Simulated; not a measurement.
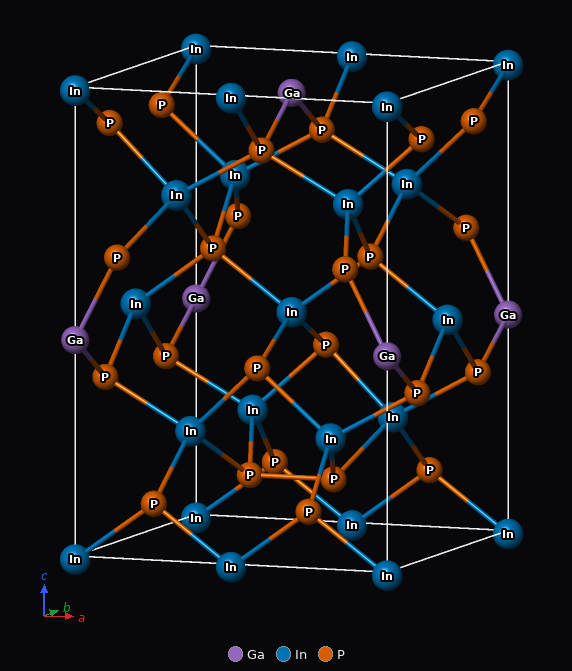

We look at a ball-and-stick model of the crystal slightly off an axis. The edges of the conventional unit cell are marked.

Unit-cell dimensions: a = 8.428 Å, b = 8.428 Å, c = 11.920 Å, α = 90.00°, β = 90.00°, γ = 90.00°.

The composition is In$_{6}$GaP$_{8}$.

**What kind of lattice is this?**

Body-centred orthorhombic.

**What lies around In?**

Each In has four P in a distorted tetrahedral arrangement at about 2.6 to 2.7 Å.

**In how many dimensions do the bonds extend?**

The bonds build a three-dimensional framework.

The structure comes from a structure listed in the Materials Project, repeated into a supercell with a point defect put in. Earlier steps of the study, as a rule a relaxation of our own, may have changed the cell and positions, so they can lie some per cent off the listed ones. It went into a calculation with the program.

Timing: a run of the PBE path search behind this (15 atoms in its input) took 11 min (wall time) on 4 threads of Intel Xeon 6975P-C (Granite Rapids), with a peak memory of 2.5 GiB. The host was shared, so the time is rough. The program was a development build.
